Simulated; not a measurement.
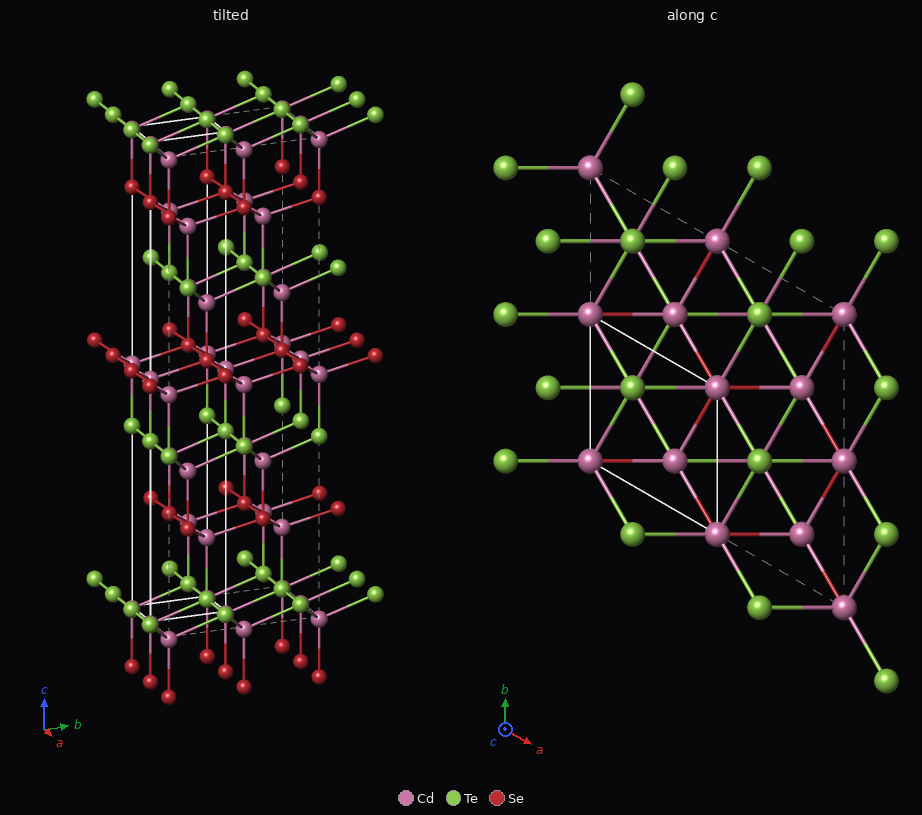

View slightly off an axis and along the c axis, drawn as a ball-and-stick model. The picture spans 2×2×1 cells, one conventional unit cell being drawn with solid lines. Some atoms of the next cells are drawn as well.

Notes on the structure:

Chemical formula Cd2TeSe. The symmetry is that of R3m (No. 160), on a rhombohedral (trigonal R) lattice. Counting shared atoms by their share gives 6 Cd, 3 Te, 3 Se, or 12 atoms. Te is linked to four Cd in a tetrahedral arrangement. The coordination shell of Se holds four Cd in a tetrahedral arrangement. Cd takes two kinds of site: 3a with three Te and one Se in a tetrahedral arrangement; 3a with three Se and one Te in a tetrahedral arrangement. The bonds build a three-dimensional framework.

The structure comes from a structure listed in the Materials Project. Earlier steps of the study may have refined or changed the cell and positions. It went into a calculation with the program.

Cost: the HSE06 single point behind this (4 atoms in its input) took 93 s of wall time on 4 threads of Arm Neoverse N1, with a peak memory of 2.5 GiB. The host was shared with other jobs. The program was a development build.
